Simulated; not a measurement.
# B17P16: nudged elastic band (part 2 of 4)

B17P16 (defect cell, 33 atoms in the cell); DFT PBE, scalar-relativistic, plane waves, PAW, spin-polarised; cutoff 420 eV, 2×2×2 k-mesh, Gaussian smearing of 0.02 eV, collinear spins. The structure derives from a Materials Project entry. It belongs to a series of runs on one base structure; here: climbing-image band for the jump of B by 1.49 A.

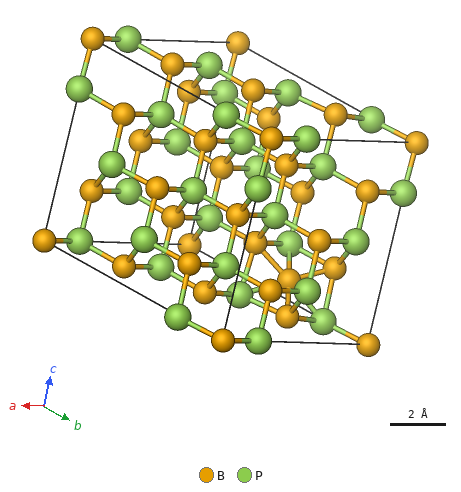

Figure 1. The structure as given in the input (ball-and-stick view of the cell of the calculation, seen at an oblique angle). An atom can appear more than once, as a periodic image.

## Log, continued
```
SCF iter   1: F=—  HF=-14760.266682 eV  |F-HF|=—  |Δ(HF+E_count)|=         —  Δρ=4.46e-2 (↑4.46e-2 ↓4.46e-2)  dr2=3.51e1  dr2_m=2.12e-3  M=0.450 μB ∫|m|=0.450 μB  β_m=1.00  ethr=3.10e-3  ⟨swp⟩=7.0  Hψ=4022  notcnv=0  defer=66
preconditioner: auto → Resta (q_TF=auto, 2.288 Å⁻¹)  ε∞=5.0  [insulator: Δε(μ)=0.024 eV  Ē_g=10.935 eV  σ=0.020 eV  W_gap=0.54  n_scr=78 (ndim 8)  ℏωp=21.9 eV  f_vac=0.000  D(μ)=32.68/eV (n_scr^D=380)  ε∞_Penn≈5.0]
spin=Collinear: Resta preconditioning applied to the charge; magnetization (m = ρ↑ − ρ↓) channel mixes plain (no charge-response kernel on spin).
SCF iter   2: F=—  HF=-14753.360411 eV  |F-HF|=—  |Δ(HF+E_count)|=    6.91e0  Δρ=2.95e-2 (↑2.95e-2 ↓2.92e-2)  dr2=1.41e1  dr2_m=6.22e-3  M=0.927 μB ∫|m|=0.928 μB  β_m=1.00  ethr=3.10e-3  ⟨swp⟩=2.4  Hψ=1359  notcnv=0  defer=220
SCF iter   3: F=—  HF=-14749.216462 eV  |F-HF|=—  |Δ(HF+E_count)|=    4.14e0  Δρ=8.90e-3 (↑8.64e-3 ↓8.90e-3)  dr2=1.15e0  dr2_m=2.00e-3  M=1.000 μB ∫|m|=1.008 μB  β_m=1.00  ethr=3.10e-3  ⟨swp⟩=3.0  Hψ=1188  notcnv=0  defer=220
SCF iter   4: F=—  HF=-14748.962042 eV  |F-HF|=—  |Δ(HF+E_count)|=   2.54e-1  Δρ=1.96e-3 (↑1.96e-3 ↓1.90e-3)  dr2=7.32e-2  dr2_m=1.05e-4  M=1.000 μB ∫|m|=1.017 μB  β_m=1.00  ethr=8.80e-4  ⟨swp⟩=3.2  Hψ=1487  notcnv=0  defer=218
SCF iter   5: F=—  HF=-14748.968940 eV  |F-HF|=—  |Δ(HF+E_count)|=   6.90e-3  Δρ=1.30e-3 (↑1.30e-3 ↓1.25e-3)  dr2=2.34e-2  dr2_m=2.69e-5  M=1.000 μB ∫|m|=1.020 μB  β_m=0.30  ethr=5.59e-5  ⟨swp⟩=2.0  Hψ=636  notcnv=0  defer=218
Mixer restart at iter 5: flushing history
spin-set hold released at iteration 5 (site moments contracting): the magnetisation degrees of freedom join the quasi-Newton model from the next iteration; the mixer history was flushed
SCF iter   6: F=—  HF=-14748.972656 eV  |F-HF|=—  |Δ(HF+E_count)|=   3.72e-3  Δρ=9.67e-4 (↑9.67e-4 ↓9.41e-4)  dr2=1.07e-2  dr2_m=2.07e-5  M=1.000 μB ∫|m|=1.020 μB  β_m=0.64  ethr=1.79e-5  ⟨swp⟩=2.0  Hψ=586  notcnv=0  defer=218
SCF iter   7: F=—  HF=-14748.981918 eV  |F-HF|=—  |Δ(HF+E_count)|=   9.26e-3  Δρ=2.50e-4 (↑2.50e-4 ↓2.42e-4)  dr2=1.00e-3  dr2_m=1.18e-6  M=1.000 μB ∫|m|=1.021 μB  β_m=0.74  ethr=8.20e-6  ⟨swp⟩=2.0  Hψ=1030  notcnv=0  defer=218
SCF iter   8: F=—  HF=-14748.983028 eV  |F-HF|=—  |Δ(HF+E_count)|=   1.11e-3  Δρ=4.28e-5 (↑4.16e-5 ↓4.28e-5)  dr2=3.45e-5  dr2_m=7.03e-8  M=1.000 μB ∫|m|=1.021 μB  β_m=0.84  ethr=7.66e-7  ⟨swp⟩=2.0  Hψ=1098  notcnv=0  defer=218
SCF iter   9: F=—  HF=-14748.982997 eV  |F-HF|=—  |Δ(HF+E_count)|=   3.13e-5  Δρ=6.83e-6 (↑6.58e-6 ↓6.83e-6)  dr2=6.94e-7  dr2_m=8.08e-9  M=1.000 μB ∫|m|=1.021 μB  β_m=0.84  ethr=2.63e-8  ⟨swp⟩=2.0  Hψ=1316  notcnv=0  defer=218
iter 10 did not close the SCF: its close was put off for a magnetic moment that had not settled (scf_convergence_deferred on its scf_iter line)
SCF iter  10: F=-14748.982998 eV  HF=-14748.982998 eV  |F-HF|=5.77e-8  |Δ(HF+E_count)|=   5.38e-7  Δρ=1.98e-6 (↑1.90e-6 ↓1.98e-6)  dr2=5.20e-8  dr2_m=2.05e-9  M=1.000 μB ∫|m|=1.021 μB  β_m=0.92  ethr=7.63e-11  ⟨swp⟩=5.0  Hψ=2353  notcnv=0
iter 11 did not close the SCF: its close was put off for a magnetic moment that had not settled (scf_convergence_deferred on its scf_iter line)
SCF iter  11: F=-14748.982998 eV  HF=-14748.982998 eV  |F-HF|=1.23e-9  |Δ(HF+E_count)|=   7.02e-8  Δρ=4.81e-7 (↑4.64e-7 ↓4.81e-7)  dr2=3.38e-9  dr2_m=1.95e-10  M=1.000 μB ∫|m|=1.021 μB  β_m=0.96  ethr=3.97e-11  ⟨swp⟩=2.0  Hψ=1934  notcnv=0
SCF iter  12: F=-14748.982998 eV  HF=-14748.982998 eV  |F-HF|=1.64e-11  |Δ(HF+E_count)|=   2.44e-9  Δρ=1.30e-7 (↑9.77e-8 ↓1.30e-7)  dr2=1.53e-10  dr2_m=1.95e-11  M=1.000 μB ∫|m|=1.021 μB  ethr=2.58e-12  ⟨swp⟩=1.0  Hψ=1922  notcnv=0
SCF 2 converged in 12 iterations: F = -14748.982998 eV  dr2 = 1.53e-10
[... from here on the iterations of each SCF are left out, up to the last one ...]
NSCF: frozen V_eff on 4 k-points
NEB end point (image 0): max|allowed force component| = 5.672e-3 eV/Å (the criterion of neb.relax_end_points is 1.000e-2)
NEB end point (image 6): max|allowed force component| = 5.671e-3 eV/Å (the criterion of neb.relax_end_points is 1.000e-2)
NEB image 1
preconditioner: auto → Resta (q_TF=auto, 2.288 Å⁻¹)  ε∞=5.0  [insulator: Δε(μ)=0.021 eV  Ē_g=10.934 eV  σ=0.020 eV  W_gap=0.53  n_scr=78 (ndim 8)  ℏωp=21.9 eV  f_vac=0.000  D(μ)=23.11/eV (n_scr^D=224)  ε∞_Penn≈5.0]
spin=Collinear: Resta preconditioning applied to the charge; magnetization (m = ρ↑ − ρ↓) channel mixes plain (no charge-response kernel on spin).
spin-set hold released at iteration 5 (site moments contracting): the magnetisation degrees of freedom join the quasi-Newton model from the next iteration; the mixer history was flushed
SCF 3 converged in 11 iterations: F = -14748.773056 eV  dr2 = 3.80e-9
NEB image 2
preconditioner: auto → Resta (q_TF=auto, 2.288 Å⁻¹)  ε∞=5.0  [insulator: Δε(μ)=0.036 eV  Ē_g=10.926 eV  σ=0.020 eV  W_gap=0.80  n_scr=78 (ndim 8)  ℏωp=21.9 eV  f_vac=0.000  D(μ)=12.45/eV (n_scr^D=86)  ε∞_Penn≈5.0]
spin=Collinear: Resta preconditioning applied to the charge; magnetization (m = ρ↑ − ρ↓) channel mixes plain (no charge-response kernel on spin).
preconditioner: auto → Kerker (q_TF=auto, 2.288 Å⁻¹)  [metal: Δε(μ)=0.010 eV  Ē_g=10.863 eV  σ=0.020 eV  W_gap=0.27  n_scr=78 (ndim 8)  ℏωp=21.9 eV  f_vac=0.000  D(μ)=18.12/eV (n_scr^D=176)]
spin=Collinear: Kerker preconditioning applied to the charge; magnetization (m = ρ↑ − ρ↓) channel mixes plain (no charge-response kernel on spin).
spin-set hold released at iteration 8 (site moments contracting): the magnetisation degrees of freedom join the quasi-Newton model from the next iteration; the mixer history was flushed
preconditioner: auto → Resta (q_TF=auto, 2.288 Å⁻¹)  ε∞=5.1  [insulator: Δε(μ)=0.114 eV  Ē_g=10.763 eV  σ=0.020 eV  W_gap=1.00  n_scr=78 (ndim 8)  ℏωp=21.9 eV  f_vac=0.000  D(μ)=0.01/eV (n_scr^D=0)  ε∞_Penn≈5.1]
spin=Collinear: Resta preconditioning applied to the charge; magnetization (m = ρ↑ − ρ↓) channel mixes plain (no charge-response kernel on spin).
SCF 4 converged in 14 iterations: F = -14748.366360 eV  dr2 = 1.09e-10
NEB image 3
preconditioner: auto → Resta (q_TF=auto, 2.288 Å⁻¹)  ε∞=5.0  [insulator: Δε(μ)=0.041 eV  Ē_g=10.922 eV  σ=0.020 eV  W_gap=0.85  n_scr=78 (ndim 8)  ℏωp=21.9 eV  f_vac=0.000  D(μ)=9.88/eV (n_scr^D=54)  ε∞_Penn≈5.0]
spin=Collinear: Resta preconditioning applied to the charge; magnetization (m = ρ↑ − ρ↓) channel mixes plain (no charge-response kernel on spin).
spin-set hold released at iteration 7 (site moments contracting): the magnetisation degrees of freedom join the quasi-Newton model from the next iteration; the mixer history was flushed
SCF 5 converged in 12 iterations: F = -14748.181416 eV  dr2 = 1.64e-9
NEB image 4
preconditioner: auto → Resta (q_TF=auto, 2.288 Å⁻¹)  ε∞=5.0  [insulator: Δε(μ)=0.036 eV  Ē_g=10.926 eV  σ=0.020 eV  W_gap=0.79  n_scr=78 (ndim 8)  ℏωp=21.9 eV  f_vac=0.000  D(μ)=12.51/eV (n_scr^D=86)  ε∞_Penn≈5.0]
spin=Collinear: Resta preconditioning applied to the charge; magnetization (m = ρ↑ − ρ↓) channel mixes plain (no charge-response kernel on spin).
preconditioner: auto → Kerker (q_TF=auto, 2.288 Å⁻¹)  [metal: Δε(μ)=0.010 eV  Ē_g=10.863 eV  σ=0.020 eV  W_gap=0.27  n_scr=78 (ndim 8)  ℏωp=21.9 eV  f_vac=0.000  D(μ)=18.09/eV (n_scr^D=176)]
spin=Collinear: Kerker preconditioning applied to the charge; magnetization (m = ρ↑ − ρ↓) channel mixes plain (no charge-response kernel on spin).
spin-set hold released at iteration 8 (site moments contracting): the magnetisation degrees of freedom join the quasi-Newton model from the next iteration; the mixer history was flushed
preconditioner: auto → Resta (q_TF=auto, 2.288 Å⁻¹)  ε∞=5.1  [insulator: Δε(μ)=0.115 eV  Ē_g=10.763 eV  σ=0.020 eV  W_gap=1.00  n_scr=78 (ndim 8)  ℏωp=21.9 eV  f_vac=0.000  D(μ)=0.01/eV (n_scr^D=0)  ε∞_Penn≈5.1]
spin=Collinear: Resta preconditioning applied to the charge; magnetization (m = ρ↑ − ρ↓) channel mixes plain (no charge-response kernel on spin).
SCF 6 converged in 14 iterations: F = -14748.367439 eV  dr2 = 1.04e-10
NEB image 5
preconditioner: auto → Resta (q_TF=auto, 2.288 Å⁻¹)  ε∞=5.0  [insulator: Δε(μ)=0.020 eV  Ē_g=10.934 eV  σ=0.020 eV  W_gap=0.53  n_scr=78 (ndim 8)  ℏωp=21.9 eV  f_vac=0.000  D(μ)=23.21/eV (n_scr^D=224)  ε∞_Penn≈5.0]
spin=Collinear: Resta preconditioning applied to the charge; magnetization (m = ρ↑ − ρ↓) channel mixes plain (no charge-response kernel on spin).
spin-set hold released at iteration 5 (site moments contracting): the magnetisation degrees of freedom join the quasi-Newton model from the next iteration; the mixer history was flushed
SCF 7 converged in 11 iterations: F = -14748.774036 eV  dr2 = 3.78e-9
NEB iter   1: max|band force component| = 2.986e0 eV/Å  barrier→ = 0.8016 eV  barrier← = 0.8016 eV  Δτ_max = 0.0524 Å  (86 SCF iters)
  M     (μB):  +1.0000  +1.0000  +1.0000  +0.5000  +1.0000  +1.0000  +1.0000
  M_abs (μB):   1.0227   1.0311   1.0345   0.5331   1.0345   1.0310   1.0228
NEB image 1
Initial density: handed on by an earlier stage of this run
Starting moments: Σ|m| = 0.13 μB on 1 of 33 sites; this step starts from the density that it was given
Initial wavefunctions: those handed on with the density
preconditioner: auto → Resta (q_TF=auto, 2.288 Å⁻¹)  ε∞=5.2  [insulator: Δε(μ)=0.205 eV  Ē_g=10.740 eV  σ=0.020 eV  W_gap=1.00  n_scr=78 (ndim 8)  ℏωp=21.9 eV  f_vac=0.000  D(μ)=0.00/eV (n_scr^D=0)  ε∞_Penn≈5.2]
spin=Collinear: Resta preconditioning applied to the charge; magnetization (m = ρ↑ − ρ↓) channel mixes plain (no charge-response kernel on spin).
SCF 8 converged in 8 iterations: F = -14748.827283 eV  dr2 = 1.92e-10
NEB image 2
preconditioner: auto → Resta (q_TF=auto, 2.288 Å⁻¹)  ε∞=5.2  [insulator: Δε(μ)=0.148 eV  Ē_g=10.731 eV  σ=0.020 eV  W_gap=1.00  n_scr=78 (ndim 8)  ℏωp=21.9 eV  f_vac=0.000  D(μ)=0.00/eV (n_scr^D=0)  ε∞_Penn≈5.2]
spin=Collinear: Resta preconditioning applied to the charge; magnetization (m = ρ↑ − ρ↓) channel mixes plain (no charge-response kernel on spin).
SCF 9 converged in 8 iterations: F = -14748.521260 eV  dr2 = 4.14e-10
NEB image 3
preconditioner: auto → Kerker (q_TF=auto, 2.288 Å⁻¹)  [metal: Δε(μ)=0.000 eV  Ē_g=10.726 eV  σ=0.020 eV  W_gap=0.01  n_scr=78 (ndim 8)  ℏωp=21.9 eV  f_vac=0.000  D(μ)=14.10/eV (n_scr^D=134)]
spin=Collinear: Kerker preconditioning applied to the charge; magnetization (m = ρ↑ − ρ↓) channel mixes plain (no charge-response kernel on spin).
SCF 10 converged in 7 iterations: F = -14748.393131 eV  dr2 = 2.09e-8
NEB image 4
preconditioner: auto → Resta (q_TF=auto, 2.288 Å⁻¹)  ε∞=5.2  [insulator: Δε(μ)=0.149 eV  Ē_g=10.731 eV  σ=0.020 eV  W_gap=1.00  n_scr=78 (ndim 8)  ℏωp=21.9 eV  f_vac=0.000  D(μ)=0.00/eV (n_scr^D=0)  ε∞_Penn≈5.2]
spin=Collinear: Resta preconditioning applied to the charge; magnetization (m = ρ↑ − ρ↓) channel mixes plain (no charge-response kernel on spin).
SCF 11 converged in 8 iterations: F = -14748.522353 eV  dr2 = 4.13e-10
NEB image 5
spin=Collinear: Resta preconditioning applied to the charge; magnetization (m = ρ↑ − ρ↓) channel mixes plain (no charge-response kernel on spin).
SCF 12 converged in 8 iterations: F = -14748.828296 eV  dr2 = 2.01e-10
NEB iter   2: max|band force component| = 1.842e0 eV/Å  barrier→ = 0.5899 eV  barrier← = 0.5899 eV  Δτ_max = 0.0745 Å  (39 SCF iters)
[... from here on the SCF iterations and repeated set-up lines of each step are left out, up to the last step ...]
NEB image 1
SCF 13 converged in 8 iterations: F = -14748.850982 eV  dr2 = 9.81e-11
NEB image 2
SCF 14 converged in 8 iterations: F = -14748.593440 eV  dr2 = 2.35e-10
NEB image 3
SCF 15 converged in 9 iterations: F = -14748.530942 eV  dr2 = 3.74e-10
NEB image 4
SCF 16 converged in 8 iterations: F = -14748.594492 eV  dr2 = 2.42e-10
NEB image 5
SCF 17 converged in 8 iterations: F = -14748.852117 eV  dr2 = 9.74e-11
NEB iter   3: max|band force component| = 7.224e-1 eV/Å  barrier→ = 0.4521 eV  barrier← = 0.4521 eV  Δτ_max = 0.1125 Å  (41 SCF iters)
NEB image 1
SCF 18 converged in 8 iterations: F = -14748.845595 eV  dr2 = 1.14e-10
NEB image 2
SCF 19 converged in 8 iterations: F = -14748.605700 eV  dr2 = 1.85e-10
NEB image 3
SCF 20 converged in 7 iterations: F = -14748.643477 eV  dr2 = 3.39e-8
NEB image 4
SCF 21 converged in 8 iterations: F = -14748.606619 eV  dr2 = 1.86e-10
NEB image 5
SCF 22 converged in 8 iterations: F = -14748.846871 eV  dr2 = 1.19e-10
NEB iter   4: max|band force component| = 1.300e0 eV/Å  barrier→ = 0.3773 eV  barrier← = 0.3773 eV  Δτ_max = 0.0561 Å  (39 SCF iters)
NEB image 1
SCF 23 converged in 9 iterations: F = -14748.856040 eV  dr2 = 5.35e-11
NEB image 2
SCF 24 converged in 9 iterations: F = -14748.650095 eV  dr2 = 4.58e-11
NEB image 3
SCF 25 converged in 7 iterations: F = -14748.738169 eV  dr2 = 8.43e-9
NEB image 4
SCF 26 converged in 9 iterations: F = -14748.650872 eV  dr2 = 4.58e-11
NEB image 5
SCF 27 converged in 9 iterations: F = -14748.857507 eV  dr2 = 5.37e-11
NEB iter   5: max|band force component| = 1.340e0 eV/Å  barrier→ = 0.3329 eV  barrier← = 0.3329 eV  Δτ_max = 0.1121 Å  (43 SCF iters)
NEB image 1
SCF 28 converged in 9 iterations: F = -14748.867931 eV  dr2 = 1.85e-10
NEB image 2
SCF 29 converged in 9 iterations: F = -14748.740181 eV  dr2 = 1.73e-10
NEB image 3
SCF 30 converged in 7 iterations: F = -14748.934538 eV  dr2 = 1.40e-8
NEB image 4
SCF 31 converged in 9 iterations: F = -14748.740394 eV  dr2 = 1.61e-10
NEB image 5
SCF 32 converged in 9 iterations: F = -14748.869156 eV  dr2 = 1.84e-10
NEB iter   6: max|band force component| = 1.466e0 eV/Å  barrier→ = 0.2428 eV  barrier← = 0.2428 eV  Δτ_max = 0.2000 Å  (43 SCF iters)
NEB image 1
SCF 33 converged in 9 iterations: F = -14748.849966 eV  dr2 = 5.82e-11
NEB image 2
SCF 34 converged in 12 iterations: F = -14748.885718 eV  dr2 = 4.42e-11
NEB image 3
SCF 35 converged in 7 iterations: F = -14749.290156 eV  dr2 = 5.79e-8
NEB image 4
SCF 36 converged in 12 iterations: F = -14748.882598 eV  dr2 = 1.04e-10
NEB image 5
SCF 37 converged in 9 iterations: F = -14748.850854 eV  dr2 = 6.27e-11
NEB iter   7: max|band force component| = 1.327e0 eV/Å  barrier→ = 0.1330 eV  barrier← = 0.1330 eV  Δτ_max = 0.1988 Å  (49 SCF iters)
NEB image 1
SCF 38 converged in 9 iterations: F = -14748.833892 eV  dr2 = 4.70e-11
NEB image 2
SCF 39 converged in 8 iterations: F = -14749.020781 eV  dr2 = 8.02e-10
NEB image 3
SCF 40 converged in 7 iterations: F = -14749.392796 eV  dr2 = 1.30e-8
NEB image 4
SCF 41 converged in 8 iterations: F = -14749.016844 eV  dr2 = 8.22e-10
NEB image 5
SCF 42 converged in 9 iterations: F = -14748.834774 eV  dr2 = 4.46e-11
NEB iter   8: max|band force component| = 7.392e-1 eV/Å  barrier→ = 0.1491 eV  barrier← = 0.1491 eV  Δτ_max = 0.0494 Å  (41 SCF iters)
NEB image 1
SCF 43 converged in 8 iterations: F = -14748.844102 eV  dr2 = 9.91e-11
NEB image 2
SCF 44 converged in 7 iterations: F = -14749.018440 eV  dr2 = 1.40e-9
NEB image 3
SCF 45 converged in 6 iterations: F = -14749.425822 eV  dr2 = 6.45e-8
NEB image 4
SCF 46 converged in 7 iterations: F = -14749.015562 eV  dr2 = 4.35e-9
NEB image 5
SCF 47 converged in 8 iterations: F = -14748.844919 eV  dr2 = 9.48e-11
NEB iter   9: max|band force component| = 1.737e-1 eV/Å  barrier→ = 0.1389 eV  barrier← = 0.1389 eV  CI = image 1  Δτ_max = 0.1139 Å  (36 SCF iters)
NEB image 1
SCF 48 converged in 9 iterations: F = -14748.798557 eV  dr2 = 6.12e-10
NEB image 2
SCF 49 converged in 8 iterations: F = -14749.106365 eV  dr2 = 2.25e-10
NEB image 3
SCF 50 converged in 8 iterations: F = -14749.337436 eV  dr2 = 1.12e-9
NEB image 4
SCF 51 converged in 9 iterations: F = -14748.881607 eV  dr2 = 8.07e-11
NEB image 5
SCF 52 converged in 9 iterations: F = -14748.864753 eV  dr2 = 4.99e-11
NEB iter  10: max|band force component| = 4.180e-1 eV/Å  barrier→ = 0.1844 eV  barrier← = 0.1844 eV  CI = image 1  Δτ_max = 0.0554 Å  (43 SCF iters)
NEB image 1
SCF 53 converged in 9 iterations: F = -14748.805155 eV  dr2 = 2.24e-10
NEB image 2
SCF 54 converged in 8 iterations: F = -14749.166494 eV  dr2 = 1.13e-10
NEB image 3
SCF 55 converged in 7 iterations: F = -14749.297455 eV  dr2 = 4.82e-9
NEB image 4
SCF 56 converged in 8 iterations: F = -14748.839630 eV  dr2 = 2.50e-10
NEB image 5
SCF 57 converged in 8 iterations: F = -14748.872281 eV  dr2 = 6.28e-11
NEB iter  11: max|band force component| = 2.371e-1 eV/Å  barrier→ = 0.1778 eV  barrier← = 0.1778 eV  CI = image 1  Δτ_max = 0.0122 Å  (40 SCF iters)
NEB image 1
SCF 58 converged in 7 iterations: F = -14748.806714 eV  dr2 = 2.41e-10
NEB image 2
SCF 59 converged in 5 iterations: F = -14749.164566 eV  dr2 = 1.77e-8
NEB image 3
SCF 60 converged in 5 iterations: F = -14749.307726 eV  dr2 = 6.77e-8
NEB image 4
SCF 61 converged in 5 iterations: F = -14748.845996 eV  dr2 = 4.58e-8
NEB image 5
SCF 62 converged in 6 iterations: F = -14748.871694 eV  dr2 = 5.34e-10
NEB iter  12: max|band force component| = 9.375e-2 eV/Å  barrier→ = 0.1763 eV  barrier← = 0.1763 eV  CI = image 1  Δτ_max = 0.0123 Å  (28 SCF iters)
  M     (μB):  +1.0000  +1.0000  +0.0000  -0.0000  -0.0000  +1.0000  +1.0000
  M_abs (μB):   1.0227   1.0390   0.0000   0.0000   0.0000   1.0345   1.0228
```

A run of the PBE path search behind this (33 atoms in its input) took 25 min of wall time on 4 threads of Arm Neoverse V1, with a peak memory of 2.9 GiB. Launch command: `dft run input.yaml --threads 4 --pin off --max-ram 8192MiB --backend cpu --events-out ev --progress --plain --runs-dir out`. The host was shared, so the time is rough. The program was a development build.
